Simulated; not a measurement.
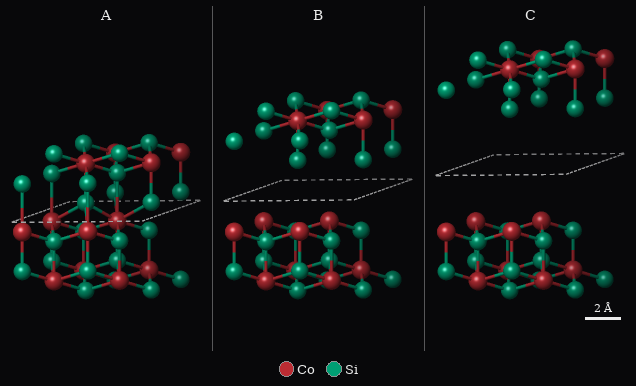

A scan of crystalline CoSi$_{2}$ (Fm-3m) along one coordinate. Style: ball-and-stick. Shown: the layers on both sides of the dashed plane, from the side, nearly along that plane.

All numbers below come from an electronic-structure code, DFT PBE, scalar-relativistic, plane waves, PAW. Settings: plane-wave cutoff 420 eV; k-point mesh 14 × 14 × 5; occupations gaussian; smearing width 0.15 eV; no spin polarisation. Energies (free energies at the smearing named) are counted from the relaxed crystal.

Which coordinate changes from frame to frame?

Answer. The crystal is pulled apart rigidly along the normal of the (1 1 1) plane of the conventional cell, at a cut between a plane of Co below and one of Si above, 0.77 Å apart. In the frames the opening is 0.50 Å (A), 3.00 Å (B), 6.00 Å (C). One cut stands in each cell, which starts 9.3 Å high; nothing is relaxed, and the dashed outline marks the cut. Their energies are 1.012 J/m², 4.740 J/m², 4.912 J/m².

Limits of the set-up: an element that often carries a moment was run without spin polarisation.

Cost: 6 of the runs behind this (PBE single point; inputs of 9 atoms) needed 20 to 47 s of wall time each (median 31 s), on 2 threads of AMD EPYC 7R43 (Zen 3). The hosts were shared with other jobs. The program was a development build.
